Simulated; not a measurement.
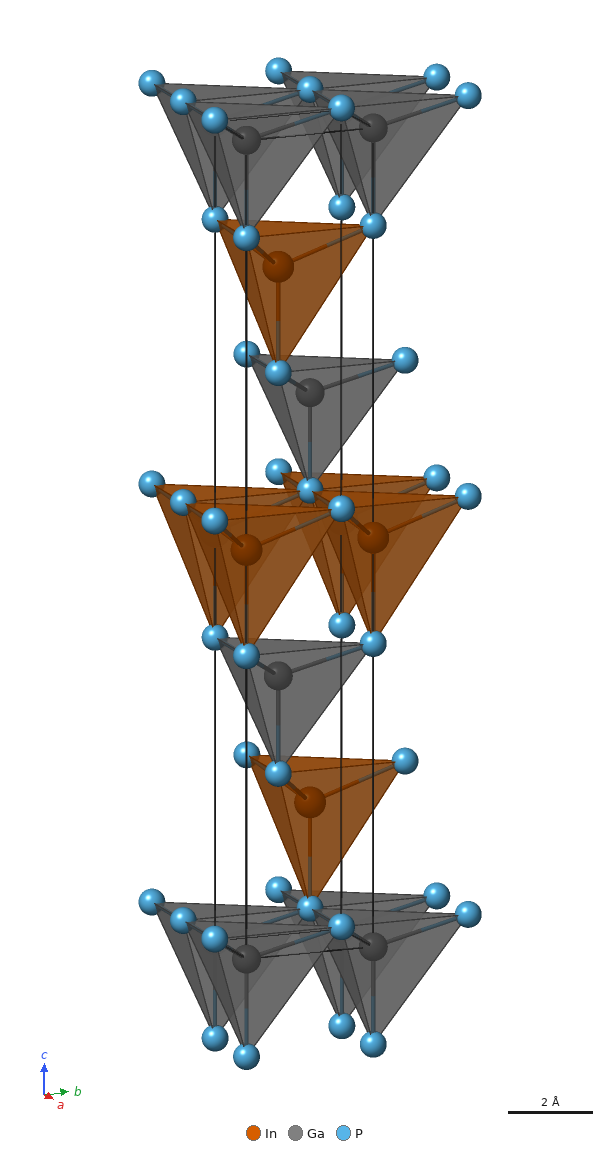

A polyhedral rendering, viewed slightly off an axis. The wireframe shows the conventional unit cell. Some atoms of the next cells are drawn as well.

InGaP2, space group R3m (No. 160), a = 4.015 Å, b = 4.015 Å, c = 19.755 Å, α = 90.00°, β = 90.00°, γ = 120.00°. The structure was taken from a structure listed in the Materials Project. Earlier steps of the study may have refined or changed the cell and positions. It went into a calculation with the program.

This one geometry was computed with an electronic-structure code (DFT, plane waves, PAW) at four levels of theory: PBE with spin-orbit coupling, LDA, PBE and r2SCAN. It was relaxed beforehand with r2SCAN.

Which level gives the highest pressure at this volume, and what does that say about its equilibrium volume?

Answer. Highest: PBE with spin-orbit coupling (1.9 GPa) and PBE (2.0 GPa), which points to the largest equilibrium volume. Lowest, with the smallest volume: LDA (-2.7 GPa). Levels within 0.5 GPa of each other can't be told apart.

How does the band gap change with the level of theory?

Answer. LDA: a gap of 0.49 eV, direct; PBE with spin-orbit coupling: a gap of 0.65 eV, direct; PBE: a gap of 0.68 eV, direct; r2SCAN: a gap of 1.08 eV, direct.

Collect the results in a table.

Answer.
| level | cutoff (eV) | k-mesh of the run's cell | gap (eV) | pressure (GPa) |
| --- | --- | --- | --- | --- |
| PBE with spin-orbit coupling | 420 | 8×8×8 | 0.65 | 1.9 |
| LDA | 420 | 8×8×8 | 0.49 | -2.7 |
| PBE | 420 | 8×8×8 | 0.68 | 2.0 |
| r2SCAN | 500 | 8×8×8 | 1.08 | 0.0 |

Gaps are taken on the k-mesh, the band path or extra points of each run.

Run times: 4 timed runs behind this (inputs of 4 atoms) needed 16 to 86 s of wall time each, on 2 threads of Arm Neoverse N1. Of these: LDA single point, 16 s; PBE band structure, 24 s; r2SCAN single point, 47 s. Launch command: `dft run input.yaml --threads 2 --pin off --max-ram 2211MiB --backend cpu --events-out ev --progress --plain --runs-dir out`. The times give a sense of scale, and aren't a controlled comparison. The hosts were shared, and the program was a development build.
